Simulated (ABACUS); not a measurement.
# Electronic-structure run of KCl (part 2 of 2)

The same run, continued: KCl (Fm-3m, 2 atoms in the cell); Kohn-Sham DFT of a periodic cell, rPW86PBE, GBRV ultrasoft 1.5 PBE, no spin polarisation (ABACUS 3.10.1); cutoff 544.23 eV, 6×6×6 k-mesh, fermi-dirac of 0.05 eV. The structure derives from an entry of the Crystallography Open Database.

Geometry of the input (Å; fractional positions):
```
0.0000  3.1465  3.1465
3.1465  0.0000  3.1465
3.1465  3.1465  0.0000
K  0.0000  0.0000  0.0000
Cl 0.5000  0.5000  0.5000
```

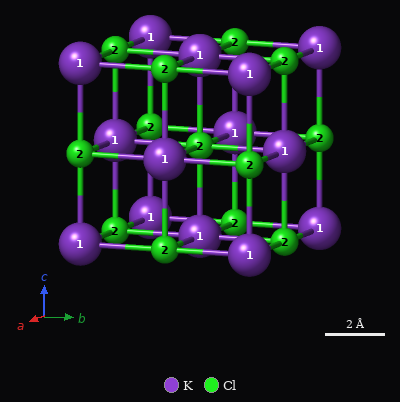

Fig. 1: The structure as given in the input (ball-and-stick view of the cell 4 times as large as that of the calculation, set on its symmetry axes, seen slightly off an axis; atoms are numbered from 1 in the order of the input).

Log, continued:
```
 The lattice vectors have been changed (STRU_SIMPLE.cif)

(for optimal symmetric configuration:)
                             BRAVAIS TYPE = 3
                     BRAVAIS LATTICE NAME = 03. Cubic F (face-centered)
                                    ibrav = 3
                                    IBRAV = 3
                                  BRAVAIS = FACE CENTERED CUBIC
                       LATTICE CONSTANT A = 6.29294
Original cell was already a primitive cell.
                        ROTATION MATRICES = 48
              PURE POINT GROUP OPERATIONS = 48
                   SPACE GROUP OPERATIONS = 48
                              POINT GROUP = O_h
               POINT GROUP IN SPACE GROUP = O_h

 SETUP K-POINTS
                                    nspin = 1
                   Input type of k points = Monkhorst-Pack(Gamma)
                                   nkstot = 216
                       right hand lattice = 1
(for reciprocal lattice: )
                             BRAVAIS TYPE = 2
                     BRAVAIS LATTICE NAME = 02. Cubic I (body-centered)
                                    ibrav = 2
                       right hand lattice = 1
(for k-lattice: )
                             BRAVAIS TYPE = 2
                     BRAVAIS LATTICE NAME = 02. Cubic I (body-centered)
                                    ibrav = 2
                       right hand lattice = 1
                        ROTATION MATRICES = 48
                               nkstot_ibz = 16
K-POINTS REDUCTION ACCORDING TO SYMMETRY
     IBZ    DIRECT_X    DIRECT_Y    DIRECT_Z  WEIGHT  ibz2bz
       1  0.00000000  0.00000000  0.00000000  0.0046       0
       2  0.16666667  0.16666667  0.16666667  0.0370       1
       3  0.33333333  0.33333333  0.33333333  0.0370       2
       4  0.50000000  0.50000000  0.50000000  0.0185       3
       5  0.16666667  0.16666667  0.00000000  0.0278       7
       6  0.33333333  0.33333333  0.16666667  0.1111       8
       7  0.50000000  0.50000000  0.33333333  0.1111       9
       8  0.50000000  0.33333333  0.33333333  0.1111      10
       9  0.33333333  0.16666667  0.16666667  0.0556      11
      10  0.33333333  0.33333333  0.00000000  0.0278      14
      11  0.50000000  0.50000000  0.16666667  0.1111      15
      12 -0.33333333  0.33333333  0.33333333  0.0556      16
      13  0.50000000  0.50000000  0.00000000  0.0139      21
      14  0.50000000  0.33333333  0.16666667  0.1111      51
      15  0.50000000  0.33333333 -0.33333333  0.1111      52
      16  0.50000000  0.33333333 -0.16666667  0.0556      58

                               nkstot now = 16
[... K-POINTS DIRECT COORDINATES: 16 rows ...]

           k-point number in this process = 4
       minimum distributed K point number = 4
[... stars of the k points ...]

[... K-POINTS CARTESIAN COORDINATES: 4 rows ...]

[... K-POINTS DIRECT COORDINATES: 4 rows ...]

 SETUP PLANE WAVES FOR WAVE FUNCTIONS
     energy cutoff for wavefunc (unit:Ry) = 40
              fft grid for wave functions = [ 36, 36, 36 ]
                    number of plane waves = 2229
                         number of sticks = 223

 PARALLEL PW FOR WAVE FUNCTIONS
     PROC   COLUMNS(POT)             PW
        1            223           2229
 --------------- sum -------------------
        1            223           2229

 SETUP NONLOCAL PSEUDOPOTENTIALS IN PLANE WAVE BASIS
 K non-local projectors:
 projector 1 L=0
 projector 2 L=0
 projector 3 L=1
 projector 4 L=1
 projector 5 L=2
 projector 6 L=2
 Cl non-local projectors:
 projector 1 L=0
 projector 2 L=0
 projector 3 L=1
 projector 4 L=1
 projector 5 L=2
 projector 6 L=2
      TOTAL NUMBER OF NONLOCAL PROJECTORS = 36

 Init Non-Local PseudoPotential table :
 Init Non-Local-Pseudopotential done.

                                     npwx = 1820

 Make real space PAO into reciprocal space.
       max mesh points in Pseudopotential = 731
     dq(describe PAO in reciprocal space) = 0.01
                                    max q = 763

 number of pseudo atomic orbitals for K is 4
WARNING: norm of atomic wavefunction # 3 of atomic type K is 0.996576, renormalized
WARNING: norm of atomic wavefunction # 4 of atomic type K is 0.969827, renormalized

 number of pseudo atomic orbitals for Cl is 2

 -------------------------------------------
 SELF-CONSISTENT
 -------------------------------------------
                                 init_chg = atomic

 PW ALGORITHM --------------- ION=   1  ELEC=   1--------------------------------

 Notice: Threshold on eigenvalues was too large.
 hsover_error=0.16 > DRHO=0.0893196
 Origin diag ethr = 0.01
 New diag ethr = 0.000558247

 Density error is 0.089520523693
                          Error Threshold = 0.000558247298507
----------------------------------------------------------
     Energy           Rydberg                 eV
----------------------------------------------------------
 E_KohnSham     -90.7877392518       -1235.2305623626
 E_Harris       -91.9757627356       -1251.3944511001
 E_Fermi        0.2098353328         2.8549561674
----------------------------------------------------------

 PW ALGORITHM --------------- ION=   1  ELEC=   2--------------------------------

 Density error is 0.00587550407004
                          Error Threshold = 0.000559503273081
----------------------------------------------------------
     Energy           Rydberg                 eV
----------------------------------------------------------
 E_KohnSham     -90.8071506710       -1235.4946682706
 E_Harris       -90.9276663249       -1237.1343678611
 E_Fermi        0.2504963021         3.4081770371
----------------------------------------------------------

 PW ALGORITHM --------------- ION=   1  ELEC=   3--------------------------------

 Density error is 0.000689539017962
                          Error Threshold = 3.67219004378e-05
----------------------------------------------------------
     Energy           Rydberg                 eV
----------------------------------------------------------
 E_KohnSham     -90.8073651394       -1235.4975862625
 E_Harris       -90.8382259229       -1235.9174687622
 E_Fermi        0.2494134681         3.3934443242
----------------------------------------------------------

 PW ALGORITHM --------------- ION=   1  ELEC=   4--------------------------------

 Density error is 1.68686106074e-05
                          Error Threshold = 4.30961886226e-06
----------------------------------------------------------
     Energy           Rydberg                 eV
----------------------------------------------------------
 E_KohnSham     -90.8074257333       -1235.4984106850
 E_Harris       -90.8217289711       -1235.6930162183
 E_Fermi        0.2459551045         3.3463908737
----------------------------------------------------------

 PW ALGORITHM --------------- ION=   1  ELEC=   5--------------------------------

 Density error is 6.97673746419e-07
                          Error Threshold = 1.05428816296e-07
----------------------------------------------------------
     Energy           Rydberg                 eV
----------------------------------------------------------
 E_KohnSham     -90.8074303684       -1235.4984737482
 E_Harris       -90.8074210621       -1235.4983471293
 E_Fermi        0.2452883544         3.3373192734
----------------------------------------------------------

 PW ALGORITHM --------------- ION=   1  ELEC=   6--------------------------------

 Density error is 1.3656612757e-07
                          Error Threshold = 4.36046091512e-09
----------------------------------------------------------
     Energy           Rydberg                 eV
----------------------------------------------------------
 E_KohnSham     -90.8074304854       -1235.4984753402
 E_Harris       -90.8083235486       -1235.5106260882
 E_Fermi        0.2452823171         3.3372371309
----------------------------------------------------------

 PW ALGORITHM --------------- ION=   1  ELEC=   7--------------------------------

 Density error is 4.72259271933e-10
                          Error Threshold = 8.53538297312e-10
----------------------------------------------------------
     Energy           Rydberg                 eV
----------------------------------------------------------
 E_KohnSham     -90.8074305076       -1235.4984756425
 E_KS(sigma->0) -90.8074305076       -1235.4984756425
 E_Harris       -90.8075074034       -1235.4995218632
 E_band         -9.7341060317        -132.4393069676
 E_one_elec     -30.2741845935       -411.9014127757
 E_Hartree      19.9633930232        271.6158965284
 E_xc           -18.8297589313       -256.1920134315
 E_Ewald        -61.6668800060       -839.0209459636
 E_entropy(-TS) 0.0000000000         0.0000000000
 E_descf        0.0000000000         0.0000000000
 E_exx          0.0000000000         0.0000000000
 E_Fermi        0.2452676714         3.3370378659
----------------------------------------------------------

 charge density convergence is achieved
 final etot is -1235.4984756 eV
 EFERMI = 3.3370378659 eV

 STATE ENERGY(eV) AND OCCUPATIONS    NSPIN == 1
 1/4 kpoint (Cartesian) = 0.0000 0.0000 0.0000 (1807 pws)
       1       -26.4394     0.00925926
       2       -11.2837     0.00925926
       3       -9.87634     0.00925926
       4       -9.87634     0.00925926
       5       -9.87634     0.00925926
       6       0.830702     0.00925926
       7       0.830702     0.00925926
       8       0.830702     0.00925926
       9        5.86870    9.48045e-25
      10        9.08845    1.02425e-52
      11        9.08845    1.02425e-52
      12        9.08845    1.02425e-52
      13        9.98552    1.65433e-60
      14        9.98552    1.65433e-60
      15        13.6759        0.00000
      16        16.8173        0.00000
      17        16.8173        0.00000
      18        16.8173        0.00000

 2/4 kpoint (Cartesian) = 0.026485 0.026485 0.026485 (1808 pws)
       1       -26.4368      0.0740741
       2       -11.3383      0.0740741
       3       -9.87891      0.0740741
       4       -9.87891      0.0740741
       5       -9.80772      0.0740741
       6       0.507040      0.0740741
       7       0.743325      0.0740741
       8       0.743325      0.0740741
       9        6.51140    1.98392e-29
      10        8.91818    2.46879e-50
      11        9.43198    8.50457e-55
      12        9.43198    8.50457e-55
      13        10.3531    8.48697e-63
      14        10.3531    8.48697e-63
      15        14.5470        0.00000
      16        15.6311        0.00000
      17        15.9457        0.00000
      18        15.9457        0.00000

 3/4 kpoint (Cartesian) = 0.052969 0.052969 0.052969 (1820 pws)
       1       -26.4315      0.0740741
       2       -11.4353      0.0740741
       3       -9.88392      0.0740741
       4       -9.88392      0.0740741
       5       -9.68323      0.0740741
       6     -0.0215722      0.0740741
       7       0.578105      0.0740741
       8       0.578105      0.0740741
       9        7.74552    3.78479e-40
      10        8.98568    6.39968e-51
      11        10.3634    6.91338e-63
      12        10.3634    6.91338e-63
      13        11.2801    7.53847e-71
      14        11.2801    7.53847e-71
      15        13.4947        0.00000
      16        14.0955        0.00000
      17        14.0955        0.00000
      18        16.2253        0.00000

 4/4 kpoint (Cartesian) = 0.079454 0.079454 0.079454 (1802 pws)
       1       -26.4288      0.0370370
       2       -11.4791      0.0370370
       3       -9.88607      0.0370370
       4       -9.88607      0.0370370
       5       -9.62443      0.0370370
       6      -0.248514      0.0370370
       7       0.499714      0.0370370
       8       0.499714      0.0370370
       9        8.28407    3.97399e-45
      10        9.32592    3.54696e-54
      11        11.2432    7.87787e-71
      12        11.2432    7.87787e-71
      13        12.0570    6.73620e-78
      14        12.0570    6.73620e-78
      15        12.7371    8.32989e-84
      16        12.7371    8.32989e-84
      17        12.8375    1.11810e-84
      18        15.4638        0.00000

------------------------------------------------------------------------------------------
 TOTAL-FORCE (eV/Angstrom)
------------------------------------------------------------------------------------------
                        K1         0.0000000000         0.0000000000         0.0000000000
                       Cl1         0.0000000000         0.0000000000         0.0000000000
------------------------------------------------------------------------------------------

----------------------------------------------------------------
 TOTAL-STRESS (KBAR)
----------------------------------------------------------------
        -0.1217706040        -0.0000000000         0.0000000000
         0.0000000000        -0.1217706040         0.0000000000
        -0.0000000000         0.0000000000        -0.1217706040
----------------------------------------------------------------
 TOTAL-PRESSURE: -0.121771 KBAR

 --------------------------------------------
 !FINAL_ETOT_IS -1235.4984756424678380 eV
 --------------------------------------------
```

Standard output:
```
ABACUS v3.10.1

               Atomic-orbital Based Ab-initio Computation at UStc

 dft_functional readin is: GGA_X_RPW86+GGA_C_PBE
 dft_functional in pseudopot file is: PBE
 Please make sure this is what you need
 dft_functional readin is: GGA_X_RPW86+GGA_C_PBE
 dft_functional in pseudopot file is: PBE
 Please make sure this is what you need

%%%%%%%%%%%%%%%%%%%%%%%%%%%%%%%%%%%%%%%%%%%%%%%%%%%%%%%%%%%%%%%%%%%%%%%%%%%%%%%%%%%%%%%%%%%%%%%%%%%%%%%%%
 Warning: the number of valence electrons in pseudopotential > 1 for K: [Ar] 4s1
 Pseudopotentials with additional electrons can yield (more) accurate outcomes, but may be less efficient.
 If you're confident that your chosen pseudopotential is appropriate, you can safely ignore this warning.
%%%%%%%%%%%%%%%%%%%%%%%%%%%%%%%%%%%%%%%%%%%%%%%%%%%%%%%%%%%%%%%%%%%%%%%%%%%%%%%%%%%%%%%%%%%%%%%%%%%%%%%%%

 UNIFORM GRID DIM        : 36 * 36 * 36
 UNIFORM GRID DIM(BIG)   : 48 * 48 * 48
 UNIFORM GRID DIM(DENSE) : 48 * 48 * 48
func,idGGA_X_RPW86 144
func,idGGA_C_PBE 130
 ---------------------------------------------------------
 Self-consistent calculations for electrons
 ---------------------------------------------------------
 SPIN    KPOINTS         PROCESSORS  THREADS
 1       16              4           4
 ---------------------------------------------------------
 Use plane wave basis
 ---------------------------------------------------------
 ELEMENT NATOM       XC
 K       1
 Cl      1
 ---------------------------------------------------------
 Initial plane wave basis and FFT box
 ---------------------------------------------------------
 -------------------------------------------
 SELF-CONSISTENT :
 -------------------------------------------
 START CHARGE      : atomic
 ITER       ETOT/eV          EDIFF/eV         DRHO
 DA1     -1.23523056e+03   0.00000000e+00   8.9521e-02
 DA2     -1.23549467e+03  -2.64105908e-01   5.8755e-03
 DA3     -1.23549759e+03  -2.91799184e-03   6.8954e-04
 DA4     -1.23549841e+03  -8.24422515e-04   1.6869e-05
 DA5     -1.23549847e+03  -6.30632715e-05   6.9767e-07
 DA6     -1.23549848e+03  -1.59191035e-06   1.3657e-07
 DA7     -1.23549848e+03  -3.02310393e-07   4.7226e-10
----------------------------------------------------------------
 TOTAL-STRESS (KBAR)
----------------------------------------------------------------
        -0.1217706040        -0.0000000000         0.0000000000
         0.0000000000        -0.1217706040         0.0000000000
        -0.0000000000         0.0000000000        -0.1217706040
----------------------------------------------------------------
 TOTAL-PRESSURE: -0.121771 KBAR
```

Results in brief:

```tsv
quantity	value
outcome	converged
space group (tolerance 0.01 Å)	Fm-3m (225)
electrons treated	16
free energy	−1235.4985 eV
Fermi energy of the self-consistent step	3.337 eV
gap on the k-point mesh	5.04 eV
pressure	−0.01 GPa
largest force (length of the vector)	under 0.001 eV/Å
```

Hardware used: 4 MPI ranks of Intel Xeon Platinum 8259CL (Skylake/Cascade Lake). The host was shared with other jobs.
